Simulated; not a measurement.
System: Li, space group R-3m (No. 166).

Structure:
```
CELL_PARAMETERS angstrom
1.55050 0.89518 7.58830
-1.55050 0.89518 7.58830
0.00000 -1.79036 7.58830
ATOMIC_POSITIONS crystal
Li 0.00000 0.00000 0.00000
Li 0.22200 0.22200 0.22200
Li 0.77800 0.77800 0.77800
```

Method: periodic Kohn-Sham DFT of a crystal at fixed atoms, scaled to the stated factor times the given cell; pressure positive in compression, energy less spherical unpolarised free atoms. Level: PBEsol.

| setting | value |
| --- | --- |
| method | all-electron LAPW |
| relativity | scalar |
| k mesh | 12×12×12 |
| occupations | Fermi–Dirac |
| smearing width | 0.05 eV |
| basis error target | 1 (meV/atom) |
| nucleus | Gaussian |

V(given) is 21.06 Å³/atom.

What does the calculation give for the energy less free atoms and pressure against V/V(given)? The V/V(given) takes the values 0.94, 0.98, 1.00, 1.01, 1.04.

The energy less free atoms rises from −1.9706 eV/atom at V/V(given) 0.94 to −1.9654 eV/atom at 1.04. The pressure falls from 0.280 GPa at V/V(given) 0.94 to −0.966 GPa at 1.04, and changes sign near 0.96. The volume at zero pressure from a fit of the pressures is 20.2 Å³/atom. The bulk modulus from that fit is 13.6 GPa.

| V/V(given) | energy less free atoms (eV/atom) | pressure (GPa) |
| --- | --- | --- |
| 0.94 | −1.9706 | 0.280 |
| 0.98 | −1.9705 | −0.286 |
| 1.00 | −1.9694 | −0.533 |
| 1.01 | −1.9686 | −0.649 |
| 1.04 | −1.9654 | −0.966 |

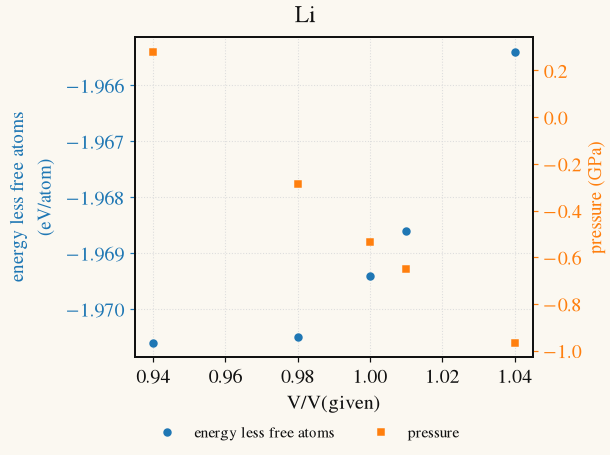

Keep in mind: the atomic fractions, and in a volume scan the shape, are frozen while scaling, which makes layered, chain and framework solids too stiff.

Run times: 5 timed runs behind this (inputs of 3 atoms) needed 6 to 7.6 s of wall time each (median 6.4 s), on one thread of Intel Xeon Platinum 8375C (Ice Lake). Launch command: `dft run input.yaml --threads 1 --pin off --max-ram 6144MiB --backend cpu --events-out ev --progress --plain --runs-dir out`. The hosts were shared with other jobs. The program was a development build.
